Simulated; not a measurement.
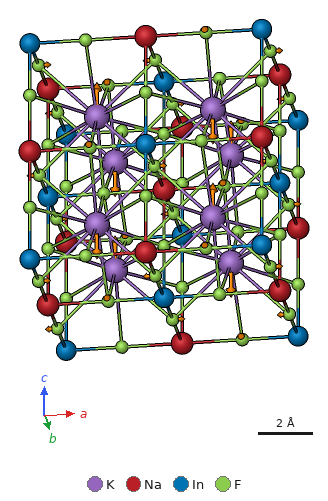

One vibrational mode of crystalline K2NaInF6 at the zone centre. The orange arrows are the displacements of the atoms (eigenvector over the root of the mass), of arbitrary overall length and sign. Style: ball-and-stick. Shown: the conventional cell (4 times the calculation's cell), from a free direction. Lengths and directions refer to the drawn axes.

Level of theory: DFT PBE, scalar-relativistic, plane waves, PAW. Set-up: plane-wave cutoff 420 eV; k-point mesh 6 × 6 × 6; occupations gaussian; smearing width 0.05 eV; no spin polarisation.

Frequencies are those without the non-analytic (LO–TO) term.

Describe the mode and give its frequency.

Answer. This is the T₂g mode (triply degenerate; one member of the set is drawn) at 65 cm⁻¹, optical level 3 of 10, counted from below (1 lower level is imaginary, so the structure is unstable), Raman-active by symmetry. The Na and In atoms stay at rest; atoms of one kind move against one another, with no net shift of any sublattice; the kinetic energy is shared as K 93 %, F 7 %.

The PBE phonon run behind this took 94 s on 2 threads of Arm Neoverse V1, with a peak memory of 0.74 GiB. The command was `dft run input.yaml --threads 2 --pin off --max-ram 5120MiB --backend cpu --events-out ev --progress --plain --runs-dir out`. The host was shared, so the time is rough. The program was a development build.
